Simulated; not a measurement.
## VO2: 6 runs along one coordinate

System: VO2 (6 atoms in the cell).
Method: Kohn-Sham DFT of a periodic cell, rPW86-PBE with rVV10, built-in PAW, spin-polarised.

The 6 runs differ only in the geometry, by an even scaling of the cell at fixed fractional positions. The structure derives from a Materials Project entry.

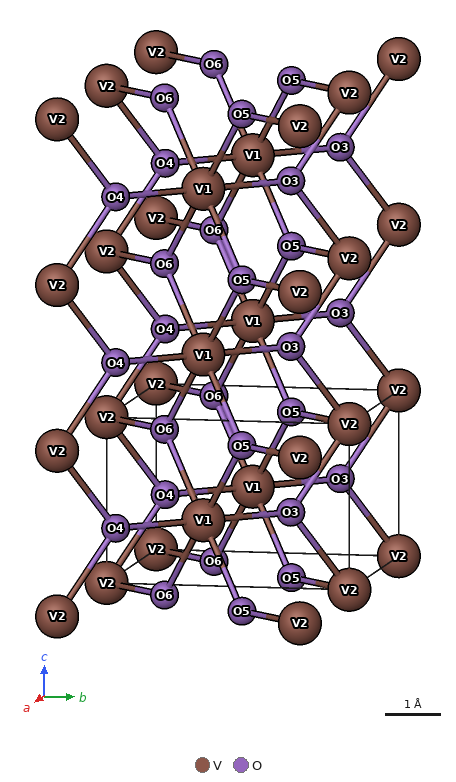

Figure 1. The structure of run 4 (ball-and-stick view of the cell of the calculation, repeated 2 × 1 × 3, seen slightly off an axis; atoms are numbered from 1 in the order of the input).

### Input of run 4
```yaml
crystal:
  lattice:
    - [4.5370519355, 0.0, 0.0]
    - [0.0, 4.5370519355, 0.0]
    - [0.0, 0.0, 3.0646125081]
  atoms:
    - { symbol: V, position: [0.5, 0.5, 0.5], spin: 2.0 }
    - { symbol: V, position: [0.0, 0.0, 0.0], spin: 2.0 }
    - { symbol: O, position: [0.200358, 0.799642, 0.5] }
    - { symbol: O, position: [0.799642, 0.200358, 0.5] }
    - { symbol: O, position: [0.700358, 0.700358, 0.0] }
    - { symbol: O, position: [0.299642, 0.299642, 0.0] }
hamiltonian:
  xc: { exchange: rpw86, correlation: pbe }
  pseudopotentials: { kind: paw }
  dispersion: rvv10
magnetization:
  spin_polarized: true
kpoints:
  mp_grid: { grid: [6, 6, 9] }
scf:
  occupations: { method: fermi_dirac, width: 0.05 }
output:
  forces: true
  stress: true
  eigenvalues: true
```

Command:
```bash
dft run input.yaml --threads 2 --pin off --max-ram 5120MiB --backend cpu --events-out ev --progress --plain --runs-dir out
```

Run 5 differs from it as follows:
```diff
-    - [4.5370519355, 0.0, 0.0]
-    - [0.0, 4.5370519355, 0.0]
-    - [0.0, 0.0, 3.0646125081]
+    - [4.5665141372, 0.0, 0.0]
+    - [0.0, 4.5665141372, 0.0]
+    - [0.0, 0.0, 3.084513147]
```

### Results, with one run withheld

| run | volume per atom (Å³) | free energy per atom, from the lowest run given (meV) | pressure (GPa) |
| --- | --- | --- | --- |
| 1 | 9.689 | 8.57 | 8.82 |
| 2 | 9.896 | 0.83 | 3.21 |
| 3 | 10.102 | 0.00 | −1.80 |
| 4 | 10.514 | 15.96 | −10.29 |
| 5 | 10.720 | ? | ? |
| 6 | 10.926 | 51.50 | −17.06 |

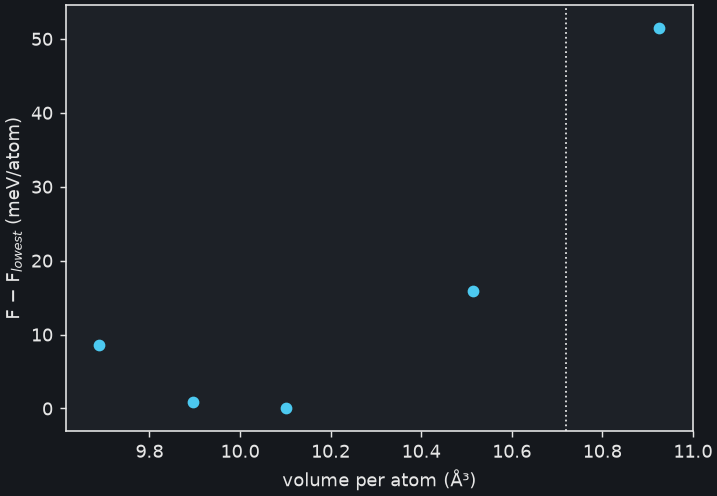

Figure 2. Free energy per atom of the runs given; the dotted line marks run 5.

What should run 5 give?

A cubic polynomial in V^(−2/3) (the Birch–Murnaghan form), fitted to the 5 runs given, misses them by at most 0.01 meV per atom. With x = V^(−2/3) − 0.21249 Å⁻², it reads F = 2.0101 − 1890 x + 3.63e+05 x² + 4.0436e+05 x³ (meV per atom). At run 5 it gives 31.55 meV per atom, and the run itself gives 31.54. The slope of the fit gives a pressure −dF/dV of −13.88 GPa there, and the run prints −13.87 GPa. The fit has its minimum at 10.025 Å³ per atom, where V d²F/dV² gives 241 GPa. Cell shape and fractional positions are held, so this is the stiffness under even scaling; the relaxed bulk modulus wasn't computed.

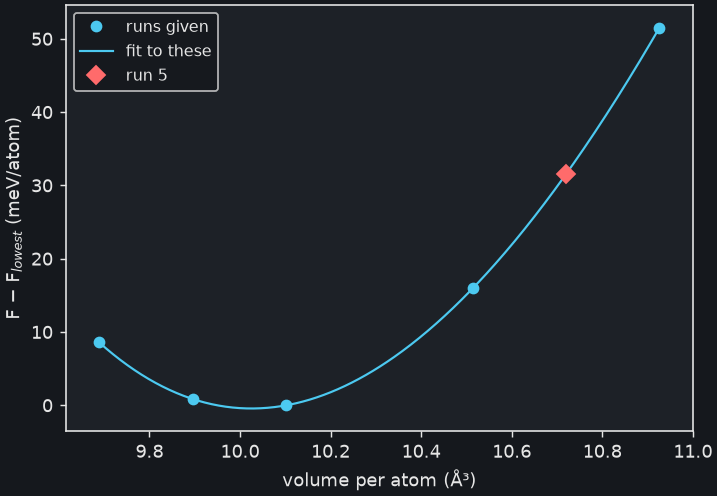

Figure 3. The fit and the withheld run.

### Output, shortened to warnings, some set-up lines, iterations and results (run 5)
```
Basis set: ecut = 420 eV, 1235 PW (Γ), exchange–correlation on 72×72×48 points (8 copies of the dense FFT grid, shifted against one another)
Symmetry: 16 space group operations
k-points: 50 of 324
Initial density: superposition of atomic densities (chi_scale 0.1, normalization cell, long waves kept (reshape's long-wave potential 0.00 eV rms))
[...]
SCF iter   1: F=—  HF=-8160.270043 eV  |F-HF|=—  |Δ(HF+E_count)|=         —  Δρ=4.85e-2 (↑3.97e-2 ↓4.85e-2)  dr2=1.38e0  dr2_m=8.14e-1  M=2.000 μB ∫|m|=2.529 μB  β_m=0.30  …
SCF iter   2: F=—  HF=-8159.612052 eV  |F-HF|=—  |Δ(HF+E_count)|=   6.58e-1  Δρ=3.60e-2 (↑2.52e-2 ↓3.60e-2)  dr2=6.86e-1  dr2_m=3.92e-1  M=2.000 μB ∫|m|=2.566 μB  β_m=0.58  …
SCF iter   3: F=—  HF=-8159.372588 eV  |F-HF|=—  |Δ(HF+E_count)|=   2.39e-1  Δρ=8.66e-3 (↑8.66e-3 ↓8.57e-3)  dr2=1.41e-1  dr2_m=1.69e-2  M=2.000 μB ∫|m|=2.572 μB  β_m=0.63  …
SCF iter   4: F=—  HF=-8159.318183 eV  |F-HF|=—  |Δ(HF+E_count)|=   5.44e-2  Δρ=3.09e-3 (↑3.09e-3 ↓2.77e-3)  dr2=2.83e-2  dr2_m=5.03e-4  M=2.000 μB ∫|m|=2.570 μB  β_m=0.82  …
SCF iter   5: F=—  HF=-8159.315126 eV  |F-HF|=—  |Δ(HF+E_count)|=   3.06e-3  Δρ=1.72e-3 (↑1.72e-3 ↓1.09e-3)  dr2=4.53e-3  dr2_m=1.18e-4  M=2.000 μB ∫|m|=2.541 μB  β_m=0.87  …
SCF iter   6: F=—  HF=-8159.315758 eV  |F-HF|=—  |Δ(HF+E_count)|=   6.32e-4  Δρ=4.06e-4 (↑4.06e-4 ↓2.76e-4)  dr2=2.11e-4  dr2_m=1.28e-5  M=2.000 μB ∫|m|=2.539 μB  β_m=0.93  …
SCF iter   7: F=—  HF=-8159.315750 eV  |F-HF|=—  |Δ(HF+E_count)|=   8.39e-6  Δρ=2.72e-4 (↑2.72e-4 ↓2.07e-4)  dr2=1.48e-4  dr2_m=1.45e-6  M=2.000 μB ∫|m|=2.537 μB  β_m=0.97  …
SCF iter   8: F=—  HF=-8159.315753 eV  |F-HF|=—  |Δ(HF+E_count)|=   3.03e-6  Δρ=4.78e-5 (↑4.78e-5 ↓3.27e-5)  dr2=3.17e-6  dr2_m=1.13e-7  M=2.000 μB ∫|m|=2.536 μB  β_m=0.98  …
SCF iter   9: F=—  HF=-8159.315754 eV  |F-HF|=—  |Δ(HF+E_count)|=   1.32e-6  Δρ=2.07e-5 (↑2.07e-5 ↓1.51e-5)  dr2=7.79e-7  dr2_m=6.92e-9  M=2.000 μB ∫|m|=2.536 μB  β_m=0.99  …
SCF iter  10: F=—  HF=-8159.315754 eV  |F-HF|=—  |Δ(HF+E_count)|=   1.29e-8  Δρ=5.53e-6 (↑5.53e-6 ↓2.09e-6)  dr2=2.85e-8  dr2_m=2.85e-9  M=2.000 μB ∫|m|=2.536 μB  β_m=1.00  …
SCF iter  11: F=-8159.315754 eV  HF=-8159.315754 eV  |F-HF|=9.70e-10  |Δ(HF+E_count)|=   3.25e-9  Δρ=1.13e-6 (↑1.13e-6 ↓6.05e-7)  dr2=1.26e-9  dr2_m=9.45e-11  M=2.000 μB …
SCF 1 converged in 11 iterations: F = -8159.315754 eV  dr2 = 1.26e-9
SCF converged after 11 iterations
Magnetization: 2.0000 μB (26.0000 up, 24.0000 down)
Absolute magnetization: 2.5360 μB (∫|ρ↑−ρ↓|, with the PAW one-centre terms)
Spin contamination: 0.0475 ħ² per cell (⟨S²⟩ above its minimum at these occupations)
Per-site moments (μB) at R_I (Å): [(0.8674647282990487, 0.7982270563947281), (0.8674647282990482, 0.7982270563947281), (-0.059533531800619245, 0.7982270563947281), (-0.05953353180061934, 0.7982270563947281), (-0.05953353180061909, 0.7982270563947281), (-0.05953353180061921, 0.7982270563947284)]
Free energy (F): -8159.315754 eV
Harris-Foulkes:  -8159.315754 eV  (|F-HF|=9.70e-10)
Internal energy: -8159.266125 eV  (E = F + TS)
E sigma→0 (E₀):  -8159.290940 eV
Entropy (-TS):   -0.049628 eV (-8.271 meV/atom)
Fermi energy:    9.430307 eV
--- Per-component energies (eV) ---
  E_band       = -500.988202
  E_kinetic    = 1357.919578
  E_local      = -3665.981651  (includes V_loc(G=0)·N_el)
  E_nonlocal   = 89.493628
  E_hartree    = 1473.825209
  E_xc         = -551.923106
  E_vxc        = -703.370674  (∫ρ·V_xc dr)
  E_paw        = -2911.737180  (= ΣΔE_a)
  E_vpaw       = -526.705908  (= ΣTr[D̂ρ^β])
  E_aug_tail   = 0.008348  (compensation charges beyond the density's cutoff)
  E_ewald      = -3950.695584
  E_core_change = -0.175367  (= ΣΔE_core)
  E_smearing   = -0.049628  (= −TS)
  E_closure    = -0.000000  (closes the sum)
  Σ components = -8159.315754   (vs F -8159.315754, Δ=0.00e0)
--- Forces (eV/Å), atoms counted from 1 ---
  atom   1  V      0.00000000     0.00000000     0.00000000
  atom   2  V      0.00000000     0.00000000     0.00000000
  atom   3  O     -0.13211660     0.13211660     0.00000000
  atom   4  O      0.13211660    -0.13211660     0.00000000
  atom   5  O     -0.13211660    -0.13211660     0.00000000
  atom   6  O      0.13211660     0.13211660     0.00000000
  max |Σ_I F_I| component: 5.55e-17 eV/Å
--- Stress (GPa, compression-positive) ---
       -8.982635       0.000000       0.000000
        0.000000      -8.982635       0.000000
        0.000000       0.000000     -23.637812
  P = ⅓ Tr σ = -13.8677 GPa (-138.677 kbar)
```

Notes: Points of doubt noted for this run: forces on files of another functional.

Timing: 6 timed runs behind this (inputs of 6 atoms) took 8.6 to 12 s of wall time each (median 10 s), on 2 threads of Arm Neoverse V1. The hosts were shared, so the times are rough. The program was a development build.
